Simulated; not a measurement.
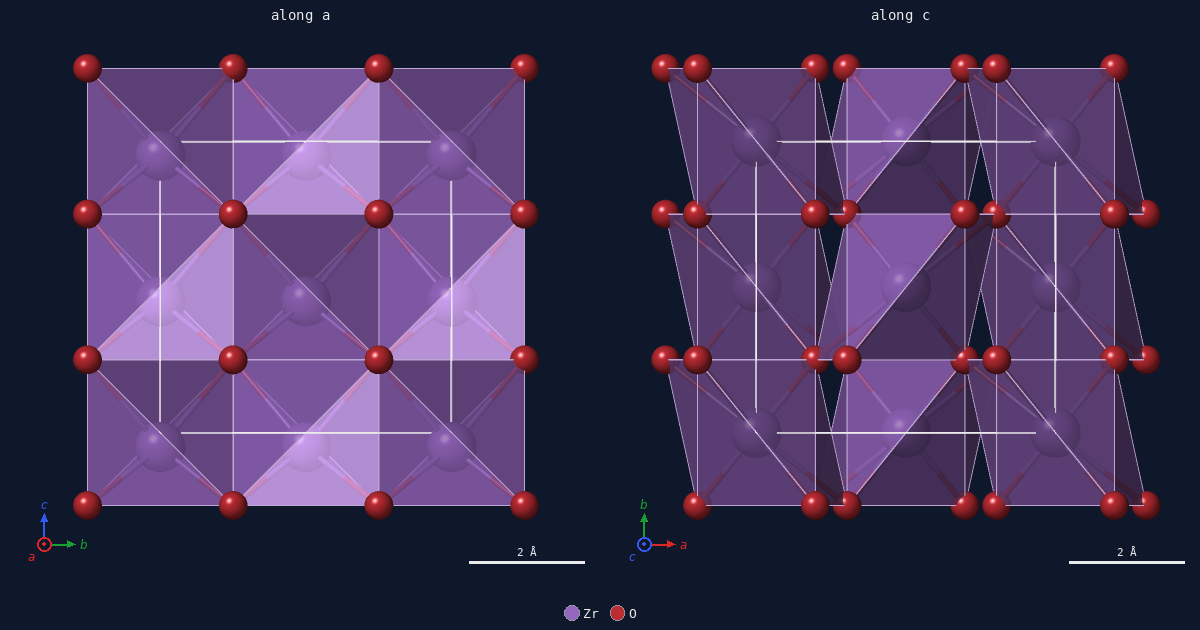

We look at a polyhedral model of the crystal along the a axis and along the c axis. The edges of the conventional unit cell are marked. A few atoms beyond the faces are included.

ZrO2, space group Aea2 (No. 41), a = 5.23 Å, b = 5.09 Å, c = 5.09 Å, α = 90.00°, β = 90.00°, γ = 90.00°.

All computed values are from DFT r2SCAN, scalar-relativistic, plane waves, PAW. Settings: a basis cut at 500 eV, k-points about 0.29 Å⁻¹ apart, Gaussian smearing of 0.05 eV, no spin polarisation.

Predict the gap.

Answer. An insulator at this level, with a gap of 4.90 eV on the k-mesh (the true edges may lie between mesh points, so the gap can be somewhat smaller).

What pressure does the calculation give for this cell?

Answer. The computed pressure is 7.4 GPa (compressed: it would expand).

Starting structure: a structure as deposited in the Crystallography Open Database. The cell was then strained or its atoms displaced on purpose. A calculation with the program used it as input.

At this level of theory the run's own cell isn't at rest (compressed, at 7 GPa and force components up to 1.8 eV/Å), so its distances can differ from those at equilibrium, the more so the softer the solid.

Timing: the r2SCAN single point behind this (6 atoms in its input) took 36 s (wall time) on one thread of Intel Xeon at 2.5 GHz (Skylake/Cascade Lake), with a peak memory of 0.48 GiB. The command was `dft run input.yaml --threads 1 --pin off --max-ram 2560MiB --backend cpu --events-out ev --progress --plain --runs-dir out`. The host was shared, and the program was a development build.
